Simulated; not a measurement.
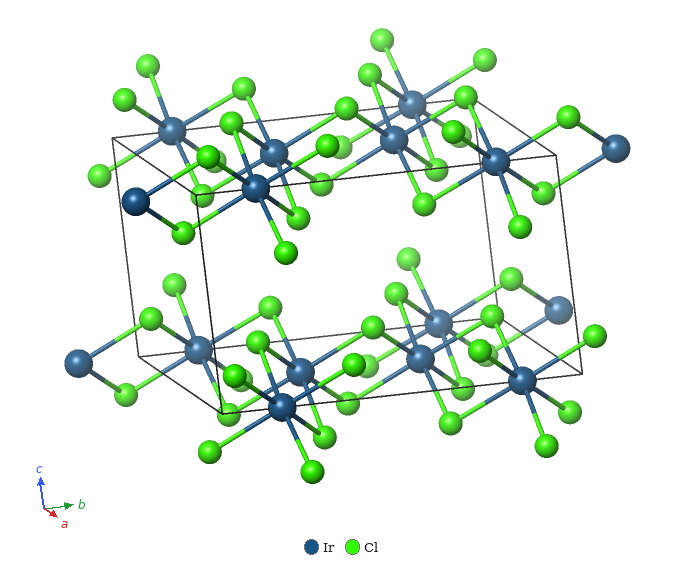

The image is a ball-and-stick drawing of a crystal, viewed slightly off an axis. One conventional unit cell is framed, with atoms on its boundary repeated. Neighbours across the faces are drawn wherever a bond reaches them.

IrCl3, space group C2/m (No. 12), a = 6.029 Å, b = 10.449 Å, c = 5.939 Å, α = 90.00°, β = 108.73°, γ = 90.00°. It goes back to a structure listed in the Materials Project. Earlier steps of the study, as a rule a relaxation of our own, may have changed the cell and positions, so they can lie some per cent off the listed ones. The program was used for an electronic-structure calculation on it.

This one geometry was computed with an electronic-structure code (DFT, plane waves, PAW) at five levels of theory: PBE, PBE0, PBE with spin-orbit coupling, r2SCAN and HSE06.

> Which level gives the highest pressure at this volume, and what does that say about its equilibrium volume?

Highest: PBE with spin-orbit coupling (3.3 GPa), which points to the largest equilibrium volume. Lowest, with the smallest volume: PBE0 (0.5 GPa) and HSE06 (0.4 GPa). Levels within 0.5 GPa of each other can't be told apart.

> How does the band gap change with the level of theory?

PBE with spin-orbit coupling: a gap of 1.71 eV, indirect; PBE: a gap of 1.81 eV, indirect; r2SCAN: a gap of 2.18 eV, indirect; HSE06: a gap of 3.34 eV, indirect; PBE0: a gap of 4.10 eV, indirect.

> Collect the results in a table.

| level | cutoff (eV) | k-mesh of the run's cell | gap (eV) | pressure (GPa) |
| --- | --- | --- | --- | --- |
| PBE | 420 | 6×6×4 | 1.81 | 2.7 |
| PBE0 | 420 | 4×4×4 | 4.10 | 0.5 |
| PBE with spin-orbit coupling | 420 | 6×6×4 | 1.71 | 3.3 |
| r2SCAN | 500 | 6×6×4 | 2.18 | 1.1 |
| HSE06 | 420 | 4×4×4 | 3.34 | 0.4 |

Gaps are taken on the k-mesh, the band path or extra points of each run.

Timing: 5 timed runs behind this (inputs of 8 atoms) took 9.2 s to 2.9 min of wall time each (median 63 s), on 4 threads of Arm Neoverse V1. For example: PBE band structure, 9.2 s; r2SCAN single point, 16 s; HSE06 single point, 2.8 min; PBE0 single point, 2.9 min. Launch command: `dft run input.yaml --threads 4 --pin off --max-ram 5529MiB --backend cpu --events-out ev --progress --plain --runs-dir out`. The times give a sense of scale, and aren't a controlled comparison. The hosts were shared, and the program was a development build.
